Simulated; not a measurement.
Input of the run:

```
crystal:
  lattice:
    - [3.5987746921, 0.0, 0.0]
    - [0.0, 5.0894359775, 0.0]
    - [0.0, 0.0, 26.1975493842]
  atoms:
    - { symbol: Zr, position: [0.5, 0.5, 0.324457829] }
    - { symbol: O, position: [0.0, 0.75, 0.324457829] }
    - { symbol: O, position: [0.0, 0.25, 0.324457829] }
    - { symbol: Zr, position: [0.0, 0.0, 0.3931431599] }
    - { symbol: O, position: [0.5, 0.25, 0.3931431599] }
    - { symbol: O, position: [0.5, 0.75, 0.3931431599] }
    - { symbol: Zr, position: [0.5, 0.5, 0.459390044] }
    - { symbol: O, position: [0.0, 0.7492985339, 0.4619498742] }
    - { symbol: O, position: [0.0, 0.2507014661, 0.4619498742] }
    - { symbol: Zr, position: [0.0, 0.0, 0.5375736852] }
    - { symbol: O, position: [0.5, 0.2482126415, 0.5305765217] }
    - { symbol: O, position: [0.5, 0.7517873585, 0.5305765217] }
    - { symbol: Zr, position: [0.5, 0.5, 0.5905513074] }
    - { symbol: O, position: [0.0, 0.7406932964, 0.6002100219] }
    - { symbol: O, position: [0.0, 0.2593067036, 0.6002100219] }
    - { symbol: Pt, position: [0.0, 0.7406932964, 0.6773164707], spin: 2.0 }
basis:
  ecutwfc: 500
kpoints:
  mp_grid: { grid: [7, 5, 1] }
hamiltonian:
  xc: r2scan
scf:
  occupations: { method: gaussian, width: 0.05 }
output:
  forces: true
  eigenvalues: true
  populations: true
magnetization:
  spin_polarized: true
relax:
  adjacent_minimum: "off"
  f_tol: 0.03
  max_steps: 70
  constraints: [{ sites: [0, 1, 2, 3, 4, 5] }]
efield:
  axis: 3
  dipole_correction: true
  ramp_width: 0.04
```

Run as:
```bash
dft run input.yaml --threads 4 --pin off --max-ram 10240MiB --backend cpu --events-out ev --progress --plain --runs-dir out
```

What does the potential across the slab give for the band edges against vacuum?

From the vacuum level at the right face the ionisation potential is 4.42 eV and the electron affinity 3.37 eV; at the left face they are 3.15 and 2.09 eV. The slab's gap, their difference before rounding, is 1.06 eV. The vacuum level is 1.27 eV higher at the right than at the left, so the slab carries a dipole along its normal; the ramp in the vacuum, at or near the edge of the plot, is the dipole correction that keeps each side flat. Atoms held fixed in the relaxation can make the faces differ, or add to their difference. The outermost atoms are 9.2 Å apart, which leaves 17.0 Å of vacuum in a cell 26.2 Å high.

The run may have settled in a state above the lowest, so this need not be the ground state. Some starting moments didn't survive the run. Spin-orbit coupling is left out, which matters for Pt.

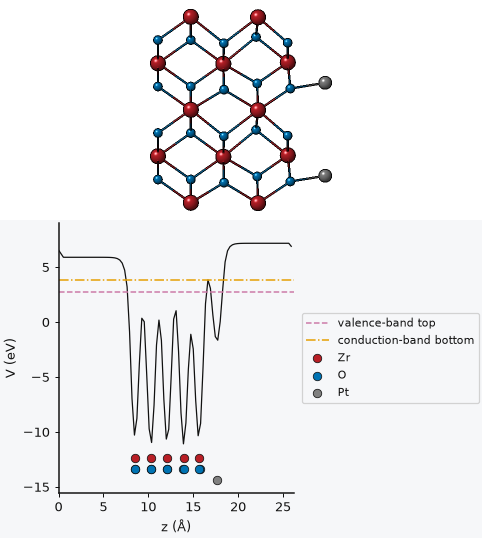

Plane-averaged electrostatic potential energy of an electron across the slab; circles at the bottom mark the heights of the atoms (positions after relaxation). The structure is drawn too.

Timing: the r2SCAN relaxation behind this (16 atoms in its input) took 20 min of wall time on 4 threads of Arm Neoverse V2, with a peak memory of 2.9 GiB. The host was shared with other jobs. The program was a development build.
